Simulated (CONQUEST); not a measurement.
**Single-point calculation at one volume of an equation of state of GaP**

System: GaP (P6₃mc, 8 atoms in the cell).
Method: Kohn-Sham DFT of a periodic cell, PBEsol, PseudoDojo NC PBEsol, no spin polarisation (CONQUEST 1.3).

The structure derives from a Materials Project entry. It belongs to a series of runs on one base structure; here: volume scaled by 0.98.

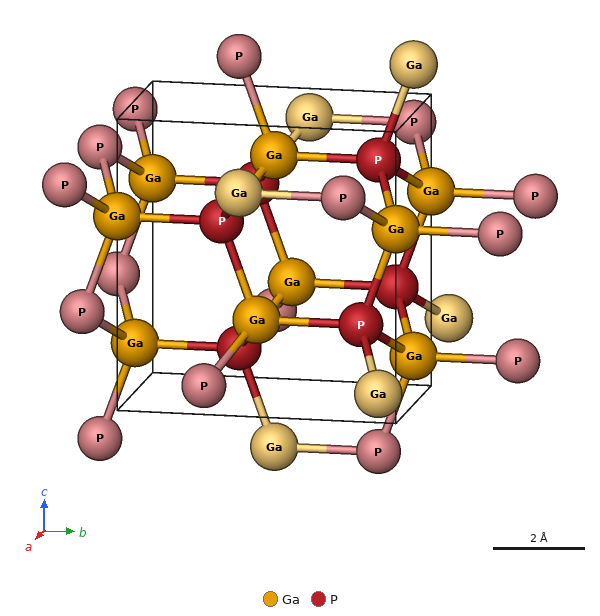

Figure 1. The structure (ball-and-stick view of the cell of the calculation, seen slightly off an axis; neighbours outside the cell are drawn fainter).

### The input
```
IO.Title GaP
IO.Coordinates coords.dat
IO.FractionalAtomicCoords T
IO.Iprint 2
IO.Iprint_init 1
General.NumberOfSpecies 2
General.PseudopotentialType hamann
AtomMove.TypeOfRun static
AtomMove.FullStress T
Grid.PointsAlongX 36
Grid.PointsAlongY 60
Grid.PointsAlongZ 64
DM.SolutionMethod diagon
Diag.MPMesh T
Diag.GammaCentred T
Diag.MPMeshX 7
Diag.MPMeshY 4
Diag.MPMeshZ 4
Diag.kT 0.00183747
minE.SCTolerance 1e-6
SC.MaxIters 100
IO.AtomChargeOutput T
%block ChemicalSpeciesLabel
1 69.720 Ga
2 30.970 P
%endblock
```

Machine: 1 thread of AMD EPYC (Zen 3), 192 GiB of memory available, shared host.

Launch command:
```bash
Conquest
```

### Log
```
Simulation cell dimensions:     7.2111 a0 x    11.8872 a0 x    12.4899 a0

      Atomic coordinates (a0)
         Atom         X         Y         Z  Species
            1    0.0000    0.0006    8.3266        1
            2    3.6055    0.0006    2.0817        1
            3    0.0000    5.9442    4.1633        1
            4    3.6055    5.9442   10.4083        1
            5    0.0000    4.4452    8.3266        2
            6    3.6055    4.4452    2.0817        2
            7    0.0000   10.3888    4.1633        2
            8    3.6055   10.3888   10.4083        2

         Monkhorst-Pack mesh:   7 x   4 x   4 gamma-centred
        This calculation includes non-local pseudopotentials,
         with a maximum core radius of      7.96143864

    Job title: GaP
    Job to be run: static calculation

    Ground state search:
      Support functions represented with PAO basis
      1:1 PAO to SF mapping
      Non-spin-polarised electrons
      Solving for the K matrix using diagonalisation
      Using Fermi-Dirac smearing

    Integration grid size:     36 x   60 x   64

    Integration grid spacing:  0.200 a0 x 0.198 a0 x 0.195 a0

    Number of species:  2
    --------------------------------------------------------
    |   #  mass (au)  Charge (e)  SF Rad (a0)  NSF  Label  |
    --------------------------------------------------------
    |   1     69.720      13.000        8.213   18  Ga     |
    |   2     30.970       5.000        7.011   13  P      |
    --------------------------------------------------------
          SCF tolerance:                 0.00000100
          SCF iterations:               100

    LibXC version:  6. 2. 2
    Using the GGA functional Perdew, Burke & Ernzerhof SOL
    Using the GGA functional Perdew, Burke & Ernzerhof SOL

           radial cut-off to be used is taken to be max PAO cut-off radius for this species:    7.961439

           greatest ang. mom. for making density from PAOs:  2

           radial cut-off to be used is taken to be max PAO cut-off radius for this species:    6.725484

           greatest ang. mom. for making density from PAOs:  2
    Minimum blocs/proc is     2160. Maximum blocs/proc is     2160
    set_atom_dens: In set_atomic_density, electrons :      72.000000000000
 matrix_size & matrix_size_padH =          124         124

    Screened ion int: energy:    -264.745318345508 Ha

    new_SC_potl: Starting.  Tolerance:  0.10000E-05

    PulayMixSC: Starting Pulay mixing, A_up =  0.500 A_dn =  0.500
    PulayMixSC: Spin non-polarised calculation.
          Harris-Foulkes Energy            :      -333.190223544501407 Ha
          (TS=0 as O(N) or entropic contribution is negligible)
          DFT Total Energy                 :      -333.091763220441976 Ha
          Total number of electrons        :        71.999999999999872
    PulayMixSC: Pulay iteration     1 residual:              0.21634E-02
          Harris-Foulkes Energy            :      -333.141358880151643 Ha
          (TS=0 as O(N) or entropic contribution is negligible)
          DFT Total Energy                 :      -333.138737761147183 Ha
          Total number of electrons        :        72.000039799217532
    PulayMixSC: Pulay iteration     2 residual:              0.75829E-03
          Harris-Foulkes Energy            :      -333.139511160678126 Ha
          (TS=0 as O(N) or entropic contribution is negligible)
          DFT Total Energy                 :      -333.139220900928422 Ha
          Total number of electrons        :        72.000062100105595
    PulayMixSC: Pulay iteration     3 residual:              0.29588E-03
          Harris-Foulkes Energy            :      -333.139263347012786 Ha
          (TS=0 as O(N) or entropic contribution is negligible)
          DFT Total Energy                 :      -333.139260182327178 Ha
          Total number of electrons        :        72.000077624819056
    PulayMixSC: Pulay iteration     4 residual:              0.36396E-04
          Harris-Foulkes Energy            :      -333.139261143936835 Ha
          (TS=0 as O(N) or entropic contribution is negligible)
          DFT Total Energy                 :      -333.139261037282324 Ha
          Total number of electrons        :        72.000079265576844
    PulayMixSC: Pulay iteration     5 residual:              0.39513E-05
          Harris-Foulkes Energy            :      -333.139261067286668 Ha
          (TS=0 as O(N) or entropic contribution is negligible)
          DFT Total Energy                 :      -333.139261065184257 Ha
          Total number of electrons        :        72.000079387063607
    PulayMixSC: Pulay iteration     6 residual:              0.44457E-06
    PulayMixSC: Reached SCF tolerance of  0.44457E-06 after      6 iterations
      | Number of electrons      =        72.000079
      |* band energy as 2Tr[K.H] =       -41.897129995967632 Ha
      |  screened ion-ion energy =      -264.745318345507883 Ha
      |  Ha correction           =         1.867908377497683 Ha
      |  XC correction           =       -28.364731947376686 Ha
      |* Harris-Foulkes energy   =      -333.139261067286668 Ha
      |* DFT total energy        =      -333.139261065184257 Ha
      |  estimated accuracy      =        -0.000000002102411 Ha

    force: Forces on atoms (Ha/a0)
    force:  Atom   X              Y              Z
    force:     1  -0.0000000000   0.0005687111  -0.0000597109
    force:     2  -0.0000000000   0.0005687111  -0.0000597109
    force:     3  -0.0000000000   0.0005687111   0.0000597121
    force:     4  -0.0000000000   0.0005687111   0.0000597121
    force:     5  -0.0000000000  -0.0005886243   0.0000714775
    force:     6  -0.0000000000  -0.0005886243   0.0000714775
    force:     7  -0.0000000000  -0.0005886243  -0.0000714775
    force:     8  -0.0000000000  -0.0005886243  -0.0000714775

    force: Maximum force :        0.00058862(Ha/a0) on atom         5 in y direction
    force: Force Residual:        0.00058249 Ha/a0
    force: Total stress:         -2.26183129     0.00000000     0.00000000 GPa
                             0.00000000    -2.39882282    -0.00000000
                             0.00000000    -0.00000000    -2.15305348
    force: Average pressure:      2.27123586 GPa

    force: Finished force
    get_E_and_F: Change in energy during last step of electronic optimisation:  0.76650E-07

    BIBLIOGRAPHY: Please consider citing the following references in the conquest.bib file

    CONQUEST:         Bowler2002pt, Miyazaki2004, Nakata2020
    Basis:            Bowler2019
    DM:               Bowler:2006xr
    Pseudopotentials: Hamann2013, Bowler2019
    XC references from LibXC:
```

### File coords.dat
```
    7.2110716057     0.0000000000     0.0000000000
    0.0000000000    11.8871871568     0.0000000000
    0.0000000000     0.0000000000    12.4899423976
8
  0.0000000000   0.0000544900   0.6666666670 1 T T T
  0.5000000000   0.0000544900   0.1666666670 1 T T T
  0.0000000000   0.5000544900   0.3333333330 1 T T T
  0.5000000000   0.5000544900   0.8333333330 1 T T T
  0.0000000000   0.3739455100   0.6666666670 2 T T T
  0.5000000000   0.3739455100   0.1666666670 2 T T T
  0.0000000000   0.8739455100   0.3333333330 2 T T T
  0.5000000000   0.8739455100   0.8333333330 2 T T T
```

### Results in brief

| quantity | value |
| --- | --- |
| outcome | converged |
| space group (tolerance 0.01 Å) | P6₃mc (186) |
| electrons treated | 72 |
| free energy | −9065.1811 eV |
| Fermi energy | −4.512 eV |
| gap on the k-point mesh | 1.31 eV |
| pressure | 2.27 GPa |
| largest force (length of the vector) | 0.030 eV/Å |
| wall time | 2.9 min |
| peak memory | 1.2 GiB |
